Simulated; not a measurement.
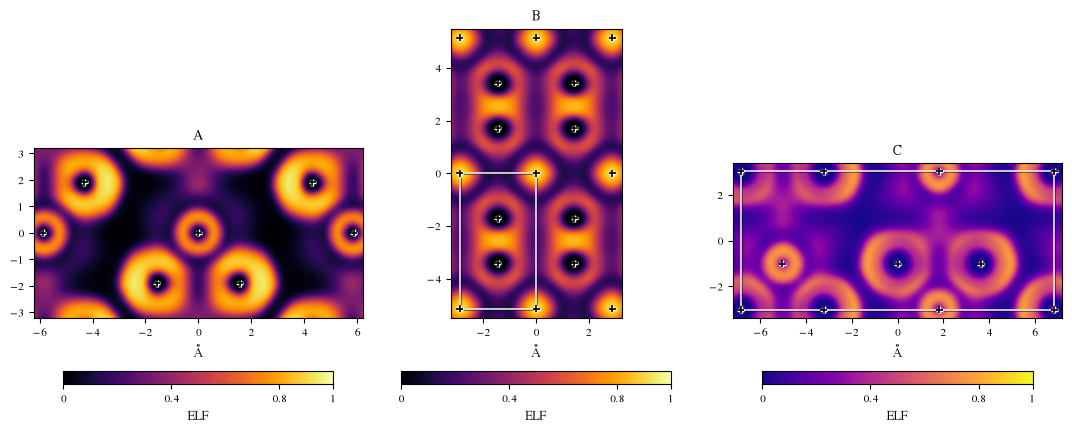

The electron localisation function of 3 systems, each on a plane through atoms (crosses mark nuclei in the plane).

All numbers below come from an electronic-structure code, DFT PBE+D3(BJ), scalar-relativistic, plane waves, PAW.

System 1: TaS₂, the (110) plane of the conventional cell. Space group P6₃/mmc; a cell that goes back to a database of computed crystals (as listed there, or changed since), not necessarily the ambient phase.

```xyz
6
Lattice="3.3005 0.0000 0.0000 -1.6502 2.8584 0.0000 0.0000 0.0000 11.7421" Properties=species:S:1:pos:R:3 pbc="T T T"
Ta   -1.6480    2.8571    2.9355
Ta    0.0023    0.0013    8.8065
S     0.0022    1.9068    7.2405
S     0.0022    1.9068   10.3726
S     1.6525    0.9516    4.5016
S     1.6525    0.9516    1.3695
```

System 2: Te₂Mo, the (110) plane of the conventional cell. Space group P6₃/mmc; a cell that goes back to a database of computed crystals (as listed there, or changed since), not necessarily the ambient phase; computed without spin polarisation.

```
CELL_PARAMETERS angstrom
3.49674 0.00000 0.00000
-1.74837 3.02826 0.00000
0.00000 0.00000 13.70205
ATOMIC_POSITIONS crystal
Te 0.33333 0.66667 0.11724
Te 0.66667 0.33333 0.61753
Te 0.66667 0.33333 0.88276
Te 0.33333 0.66667 0.38247
Mo 0.33333 0.66667 0.75014
Mo 0.66667 0.33333 0.24986
```

System 3: MnB₂, the (110) plane of the conventional cell. Space group P6/mmm; spin-polarised.

```xyz
3
Lattice="2.9646 0.0000 0.0000 -1.4823 2.5674 0.0000 0.0000 0.0000 2.8965" Properties=species:S:1:pos:R:3 pbc="T T T"
Mn    0.0000    0.0000    0.0000
B     0.0000    1.7116    1.4483
B     1.4823    0.8558    1.4483
```

> Which map belongs to which system?

Panel A is system 1, TaS₂: the plane holds Ta and S. Ta–S (2.47 Å): the ELF peaks at about 0.85 in the valence shell of S, 0.8 Å from its nucleus, and is about 0.45 at the midpoint. Panel B is system 3, MnB₂: the plane holds Mn and B. B–B (1.71 Å): the ELF peaks at about 0.85 between the atoms. Panel C is system 2, Te₂Mo: the plane holds Te and Mo. Te–Mo (2.72 Å): the ELF is about 0.55 at the midpoint.

Time and hardware: 3 timed runs behind this (PBE+D3(BJ) cell relaxation; inputs of 3 to 6 atoms) took 12 to 76 s of wall time each, on one thread of Intel Xeon 6975P-C (Granite Rapids), where recorded. Launch command of the longest: `dft run input.yaml --threads 1 --pin off --max-ram 3072MiB --backend cpu --events-out ev --progress --plain --runs-dir out`. Some hosts were shared, so the times are rough. The program was a development build.
